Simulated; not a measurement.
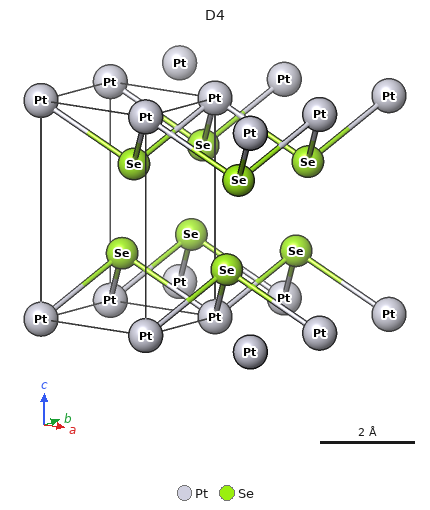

Crystalline PtSe₂ (set up in P-3m1), relaxed (cell and atoms) with several dispersion corrections. The picture shows the result with D4. A ball-and-stick model of the cell of the calculation, repeated 2 × 2 × 1 with one cell outlined, seen slightly off an axis.

Computed with an electronic-structure code: PBEsol, built-in PAW. Set-up: plane-wave cutoff 420 eV; k-point mesh 8 × 8 × 5; occupations fermi-dirac; smearing width 0.05 eV; no spin polarisation; cell and atoms relaxed; force threshold 0.01 eV/Å.

```
dispersion correction  volume (Å³/atom)  a (Å)  c (Å)
                   D4            19.057  3.745  4.708
               D3(BJ)            18.709  3.736  4.643
                 none            19.785  3.758  4.853
           D3(BJ)-ATM                 ?      ?      ?
```

**Fill in the missing row.**

With D3(BJ)-ATM the volume falls between D3(BJ) (18.709) and D4 (19.057). The calculation gives 18.875 Å³/atom (a = 3.740 Å, c = 4.675 Å). In order of volume: D3(BJ) < D3(BJ)-ATM < D4 < none; the spread is 5.8 %.

Whether another phase lies lower wasn't checked.

Limits of the set-up: without a dispersion correction the spacing of layers or molecules that only dispersion holds together is unreliable.

Timing: 4 timed runs behind this (inputs of 3 atoms) needed 13 to 16 s of wall time each, on 2 threads of Arm Neoverse V2. For example: PBEsol cell relaxation, 13 s; PBEsol+D3(BJ) cell relaxation, 16 s; PBEsol+D4 cell relaxation, 16 s. The times give a sense of scale, and aren't a controlled comparison. The hosts were shared with other jobs. The program was a development build.
